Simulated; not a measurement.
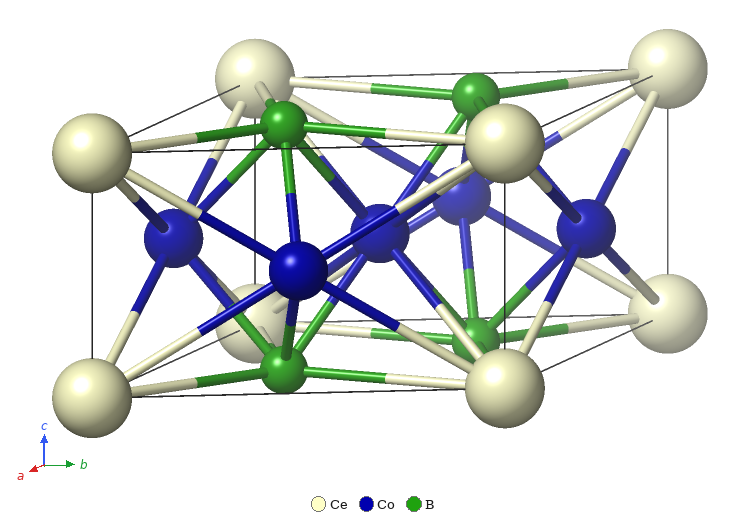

The structure above is drawn in ball-and-stick style and viewed slightly off an axis. The conventional unit cell is drawn as a box.

What is the formula unit?

Answer. CeCo$_{3}$B$_{2}$. The cell holds 1 Ce, 3 Co, 2 B, counting shared atoms by their share.

What lattice type does the structure have?

Answer. Primitive hexagonal.

State the space group and its number.

Answer. P6/mmm (No. 191), with Ce on 1a, Co on 3g and B on 2c.

Identify the structure type.

Answer. CeCo₃B₂ type.

Does the bonding give isolated units, chains, sheets or a framework?

Answer. The bonds build a three-dimensional framework.

The initial geometry was a structure as deposited in the Crystallography Open Database. Earlier steps of the study may have refined or changed the cell and positions. The program was used for an electronic-structure calculation on it.

Run time: the run behind this (6 atoms in its input) took 77 s of wall time on 2 threads (processor not recorded). The program was a development build.
